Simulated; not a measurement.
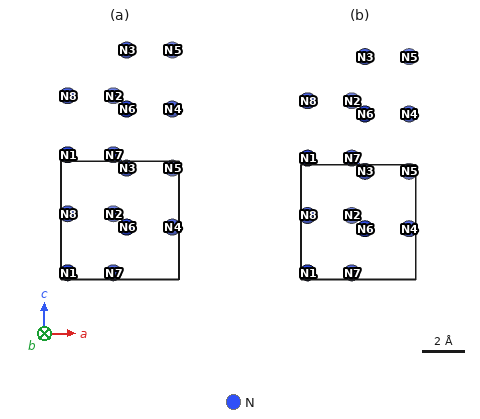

The structure of crystalline N (built on the database structure type) before (left) and after (right) a relaxation, at one scale.

Style: ball-and-stick. Shown: the cell of the calculation, repeated 1 × 1 × 2 with one cell outlined, along the b axis.

Theory: DFT, r2SCAN+rVV10, plane waves, PAW. Set-up: plane-wave cutoff 500 eV; k-point mesh 4 × 4 × 4; occupations fermi dirac; smearing width 0.02 eV; no spin polarisation; cell and atoms relaxed; force threshold 0.005 eV/Å.

Question: What changed between the two?

Answer: The largest moves relative to the cell, 0.011 Å, are those of 8 atoms (N1, N2, N3, N4 and others). N5 goes along [−1 −1 −1]. Cell: a = b = c 5.636 → 5.478 Å (−2.8 %). Volume −8.2 %. Among the contacts that change: N1–N5 1.101 → 1.093 Å. The space group stays Pa-3 (No. 205). Over 6 accepted moves (10 points after the start) the energy falls by 3.8 meV per atom. The largest force component goes from 0.69 to 0.00029 eV/Å. Pressure: −1.77 GPa at the start and 0.00 GPa at the end. The line search rejected the trial steps at points 7, 8 of the run, counted from 0. At 2 points the geometry stayed and the basis and grid were re-selected for the new cell (energy shift of 0.7 meV per atom at most each time). The run took 22 s on 4 threads of Intel(R) Xeon(R) 6975P-C (Granite Rapids) (shared host), peak memory 1 GiB.
